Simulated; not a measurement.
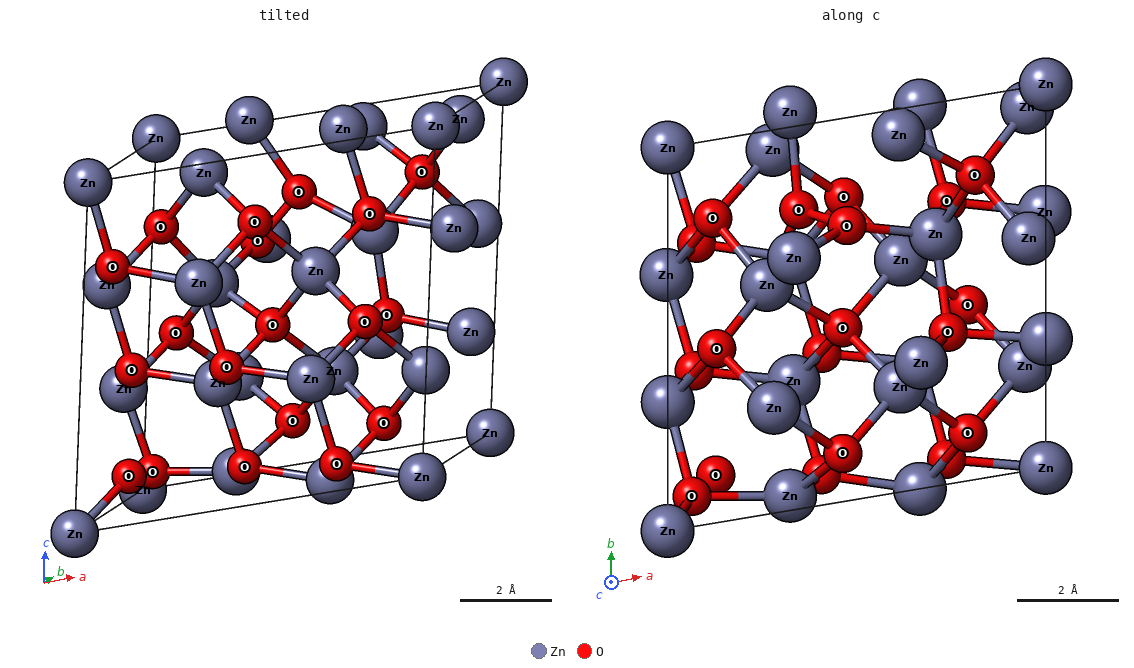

This ball-and-stick model is shown slightly off an axis and along the c axis. Atoms at the boundary of the simulation cell (the box) are drawn once for each face, edge or corner they touch. Cell: a = 7.764 Å, b = 7.764 Å, c = 7.764 Å, α = 78.63°, β = 78.63°, γ = 78.63°.

In words:

The structure is one of Zn18O19. There are 37 atoms in the cell: 18 Zn, 19 O.

The structure was taken from a structure listed in the Materials Project, repeated into a supercell with a point defect put in. The atoms were relaxed in a fixed cell with the program, DFT PBE, scalar-relativistic, plane waves, PAW.

Cost: the PBE relaxation behind this needed 3.2 min of wall time on 4 threads of Intel Xeon 6975P-C (Granite Rapids). Shared host; development build.
